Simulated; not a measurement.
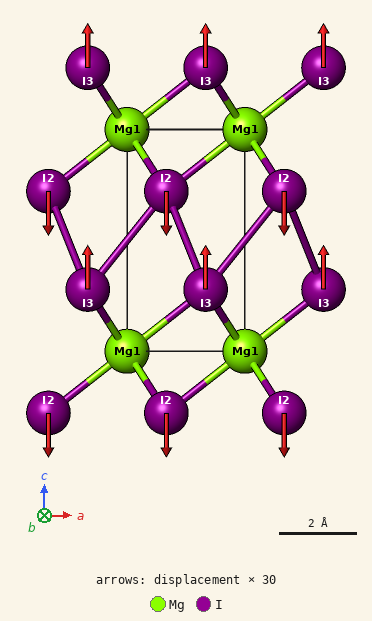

A relaxation of crystalline MgI2 (set up in P-3m1). The starting structure is drawn; red arrows show the displacements (the part carried along by the change of the cell is left out), magnified 30 times.

Style: ball-and-stick. Shown: the cell of the calculation, along the b axis.

Case: relaxed at 50 GPa.

These are results of DFT PBE, scalar-relativistic, plane waves, PAW, not measurements. Set-up: plane-wave cutoff 420 eV; k-point mesh 12 × 12 × 6; occupations gaussian; smearing width 0.02 eV; target pressure 50 GPa; no spin polarisation; cell and atoms relaxed; force threshold 0.008 eV/Å; at most 50 steps.

Which element moves most?

Answer. Iodine: up to 0.039 Å, against 0.000 Å for magnesium.

Describe the change and its energy.

Answer. After 5 accepted moves (7 points after the start) the energy has risen by 435 meV per atom. With the target pressure of 50 GPa, the enthalpy E + pV changes by −82.4 meV per atom. Largest force component: 0.4 eV/Å at the start, under 0.0001 eV/Å at the end. Pressure: 36.34 GPa at the start and 50.00 GPa at the end. The line search rejected the trial step at point 1 of the run, counted from 0. The SCF was repeated once at an unchanged geometry on a basis and grid sized afresh for the cell, which shifted the energy by 0.3 meV per atom at most. The largest moves relative to the cell, 0.039 Å, are those of I2 and I3. I3 goes along +c. Mg stays in place. The drawn cell changes as follows: a = b 3.548 → 3.417 Å (−3.7 %), c 5.780 → 5.739 Å (−0.7 %); the volume changes by −7.9 %. Some distances before and after: I2–I3 3.281 → 3.159 Å, Mg1–I2 2.604 → 2.563 Å. Among the angles between lasting bonds that change: Mg1–I3–Mg1 85.9° → 83.6°, I2–Mg1–I2 85.9° → 83.6°, I2–Mg1–I3 94.1° → 96.4°. The space group stays P-3m1 (No. 164). Cost: 77 s on 1 thread of Arm Neoverse V1, on a shared host, peak memory 0.42 GiB.
